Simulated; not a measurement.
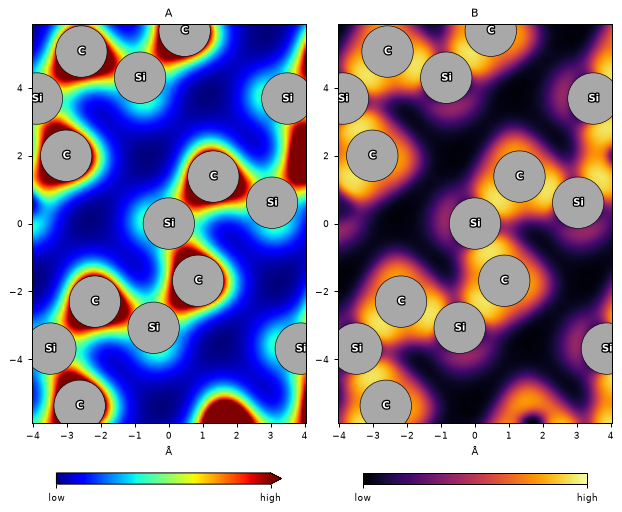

SiC: 2 fields on the (101̄) plane of the calculation cell, with unlabelled colour scales. Grey discs cover the atomic cores.

Space group P6₃mc; a cell that goes back to a database of computed crystals (as listed there, or changed since), not necessarily the ambient phase.

Theory: DFT PBE, scalar-relativistic, plane waves, PAW.

```xyz
36
Lattice="0.0000 5.3554 5.0743 -4.6379 -2.6777 5.0743 4.6379 -2.6777 5.0743" Properties=species:S:1:pos:R:3 pbc="T T T"
Si   -1.5460   -0.8926    7.6093
Si   -3.0919    1.7851    7.6093
Si    1.5460   -0.8926    7.6093
Si    0.0000    1.7851    2.5351
Si    0.0000    1.7851    7.6093
Si    0.0000   -3.5702    7.6093
Si   -1.5460   -0.8926    2.5351
Si    3.0919    1.7851    7.6093
Si    1.5460   -0.8926    2.5351
Si    0.0000   -1.7851   10.1465
Si   -1.5460    0.8926   10.1465
Si   -1.5460    0.8926    5.0722
Si    1.5460    0.8926    5.0722
Si    1.5460    0.8926   10.1465
Si   -3.0920   -1.7851    5.0722
Si    0.0000   -1.7852    5.0722
Si    0.0000    3.5703    5.0722
Si    3.0920   -1.7851    5.0722
C    -1.5460   -0.8926    9.5164
C    -3.0920    1.7851    9.5164
C     1.5460   -0.8926    9.5164
C     0.0000    1.7852    4.4421
C     0.0000    1.7851    9.5164
C     0.0000   -3.5703    9.5164
C    -1.5460   -0.8926    4.4421
C     3.0920    1.7851    9.5164
C     1.5460   -0.8926    4.4421
C     0.0000   -1.7851    6.9792
C    -1.5460    0.8926    6.9792
C     3.0920   -1.7851    6.9793
C    -3.0920   -1.7851    6.9793
C     1.5460    0.8926    6.9792
C     1.5460    0.8926   12.0536
C     0.0000    3.5703    6.9793
C     0.0000   -1.7852   12.0536
C    -1.5460    0.8926   12.0536
```

Which field does each panel show? The fields are: electron localisation function and valence pseudo-density.

Panel A: valence pseudo-density. Panel B: electron localisation function. From the grid: Si–C (1.91 Å): the density is about 0.86 e/Å³ at the midpoint; the ELF peaks at about 0.95 between the atoms, as expected for a shared electron pair.

A run of the PBE single point behind this (36 atoms in its input) took 4.4 s on 4 threads of Arm Neoverse V1, with a peak memory of 0.68 GiB. Launch command: `dft run input.yaml --threads 4 --pin off --max-ram 10240MiB --backend cpu --events-out ev --progress --plain --runs-dir out`. The host was shared, and the program was a development build.
